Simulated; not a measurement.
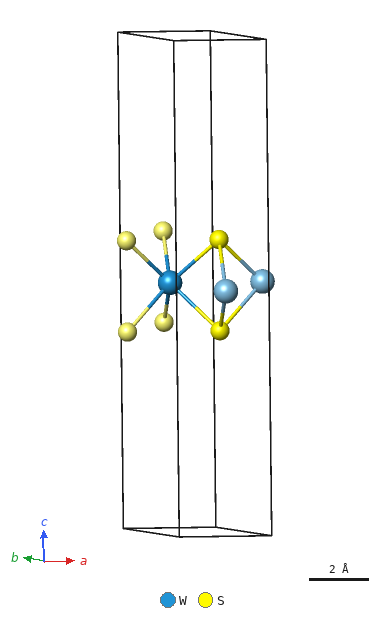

A ball-and-stick rendering, viewed from the side at a slight tilt. The parallelepiped is the simulation cell. Bonded atoms from the next cells complete the picture, in fainter colours.

WS$_{2}$, a = 3.18 Å, b = 3.19 Å, c = 16.97 Å, α = 85.35°, β = 90.00°, γ = 119.97°.

Results below were computed with DFT r2SCAN, scalar-relativistic, plane waves, PAW; the settings were a cutoff energy of 500 eV, k-points on a 12×12×2 grid, Gaussian smearing of 0.05 eV, no spin polarisation.

Question: Does it come out as a metal, or with a gap?

Answer: A semiconductor at this level, with a gap of 1.78 eV on the k-mesh (the true edges may lie between mesh points, so the gap can be somewhat smaller).

Origin of the cell: a structure listed in the Materials Project. The cell was then strained or its atoms displaced on purpose. It was run through an electronic-structure code as a DFT input.

At this level of theory the cell isn't at rest (force components up to 1.7 eV/Å), so its distances can differ from those at equilibrium, the more so the softer the solid.

Run time: the r2SCAN single point behind this (3 atoms in its input) took 2.7 min of wall time on one thread of AMD EPYC (Zen 3), with a peak memory of 0.73 GiB. The host was shared, so the time is rough. The program was a development build.
